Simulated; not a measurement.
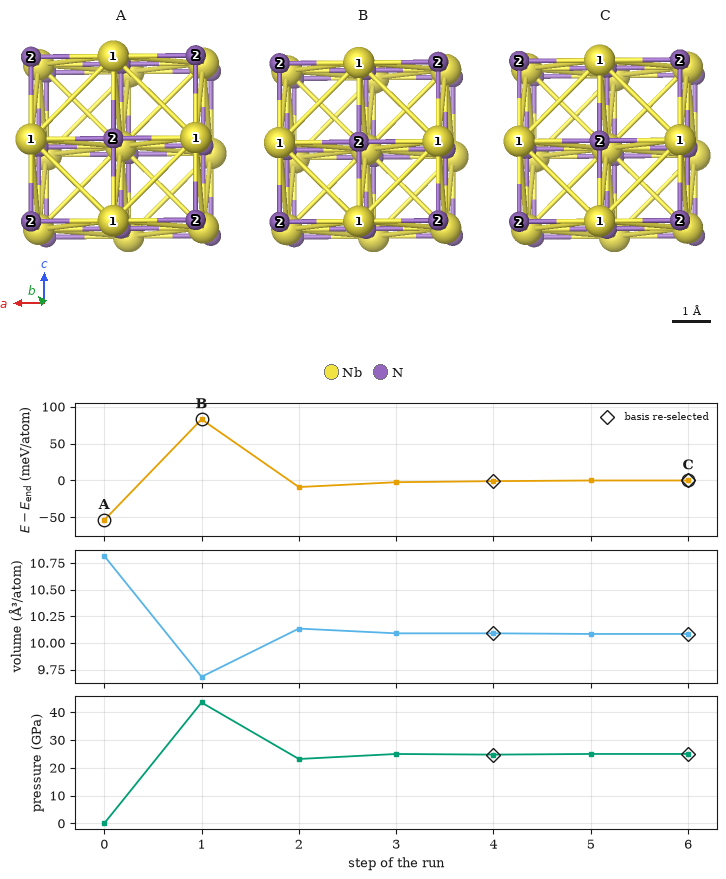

Frames of a relaxation of a crystal of NbN (set up in Fm-3m), marked on the history of the run. Style: ball-and-stick. Shown: the conventional cell (4 times the calculation's cell), from a free direction. Lengths and directions refer to the drawn axes.

Case: relaxed at 25 GPa.

Theory: DFT PBE, scalar-relativistic, plane waves, PAW. (plane-wave cutoff 420 eV; k-point mesh 16 × 16 × 16; occupations fermi dirac; smearing width 0.15 eV; target pressure 25 GPa; no spin polarisation; cell and atoms relaxed; force threshold 0.001 eV/Å; at most 60 steps)

What happens along the run?

Answer. The energy rises by 53.7 meV per atom in 4 accepted moves (6 points after the start). With the target pressure of 25 GPa, the enthalpy E + pV changes by −60.7 meV per atom. All forces vanish by symmetry, so only the cell relaxes. The pressure goes from 0.00 to 25.00 GPa. The SCF was repeated twice at an unchanged geometry on a basis and grid sized afresh for the cell, which shifted the energy by 1.4 meV per atom at most. No atom moves by more than 0.005 Å relative to the cell. The volume changes by −6.8 %, with a = b = c 4.423 → 4.321 Å (−2.3 %). Some distances before and after: Nb1–Nb1 3.128 → 3.055 Å, Nb1–N2 2.212 → 2.160 Å. The space group stays Fm-3m (No. 225). Cost: 26 s on 1 thread of Arm Neoverse V1, with other jobs on the host, peak memory 0.37 GiB. Energy changes below include the shifts from bases selected anew. From step 0 to 1: volume −10.5 %, energy +137 meV per atom. From step 1 to 6: volume +4.2 %, energy −82.9 meV per atom.
